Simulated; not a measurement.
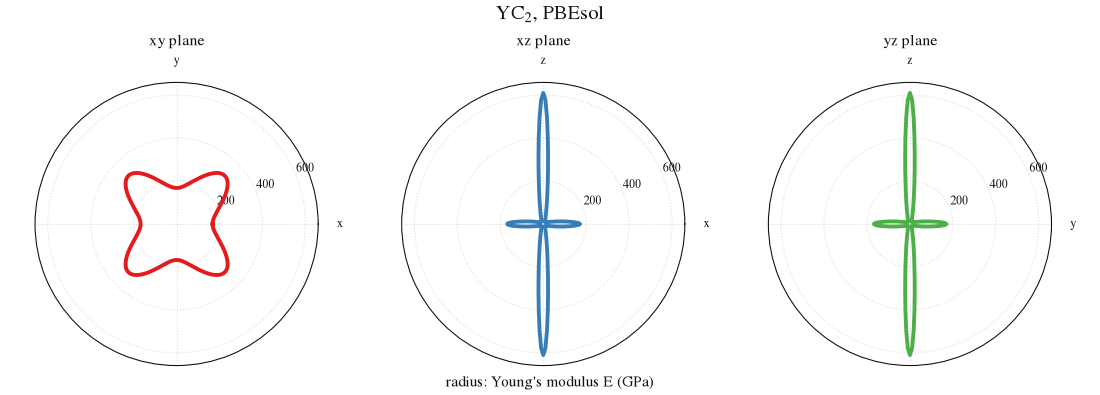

The figure shows the Young's modulus as a function of direction in the xy, xz and yz planes for YC₂, space group I4/mmm (No. 139).

The given structure:
```xyz
3
Lattice="-1.7612 1.7612 3.0299 1.7612 -1.7612 3.0299 1.7612 1.7612 -3.0299" Properties=species:S:1:pos:R:3 pbc="T T T"
Y     0.0000    0.0000    0.0000
C     0.0000    0.0000    2.3819
C     0.0000    0.0000    3.6779
```

Calculation: elastic stress-strain coefficients at zero temperature from small strains of the given cell, Voigt order xx yy zz yz xz xy, Cartesian axes of the cell vectors; plane waves with PAW datasets, Γ-centred k mesh. Level: PBEsol, no spin polarisation.

- wave cutoff: 420 eV
- k mesh: 16×16×16
- occupations: Fermi–Dirac
- smearing width: 0.15 eV
- ions: relaxed
- strain amplitude: 0.005

This calculation gives: bulk modulus 165.1 GPa, shear modulus 48.1 GPa, least Young's modulus over all directions 12.5 GPa and largest 610.3 GPa.

Now the cell is expanded by 4.9 % in volume, to 13.15 Å³/atom. What happens?

The bulk modulus falls from 165.1 to 135.9 GPa (−18 %), the shear modulus falls from 48.1 to 44.1 GPa (−8.3 %), the least Young's modulus over all directions rises from 12.5 to 20.0 GPa (+60 %) and the largest falls from 610.3 to 527.8 GPa (−14 %). The shift of the bulk modulus amounts to a pressure derivative K′ = −d ln K/d ln V of 4.04.

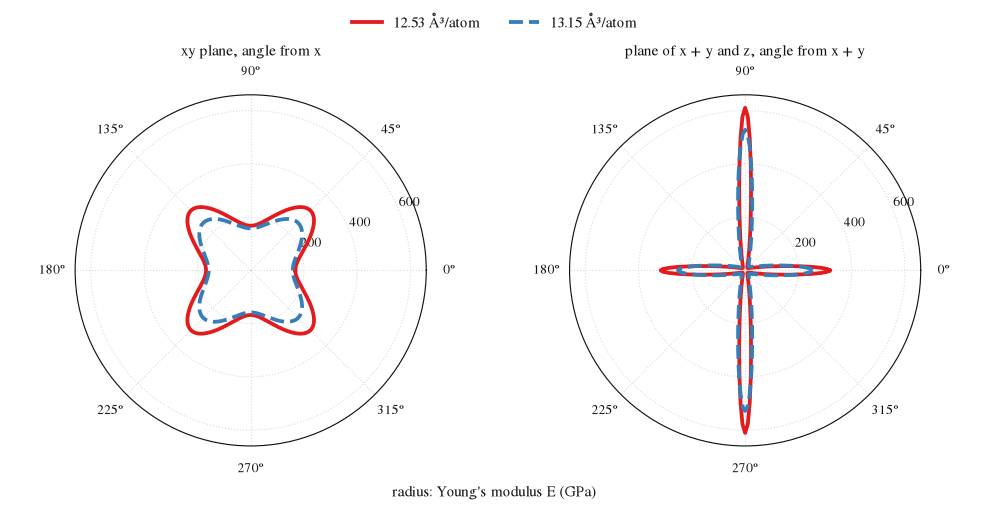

The two results together.

For both, limits of the calculation: metal sensitive to the k mesh.

Of two timed runs behind this (PBEsol elastic-constant; inputs of 3 atoms), the shorter took 8.2 min of wall time and the longer 9.5 min, on one thread of Arm Neoverse V2. Launch command: `dft run input.yaml --threads 1 --pin off --max-ram 3072MiB --backend cpu --events-out ev --progress --plain --runs-dir out`. The hosts were shared with other jobs. The program was a development build.
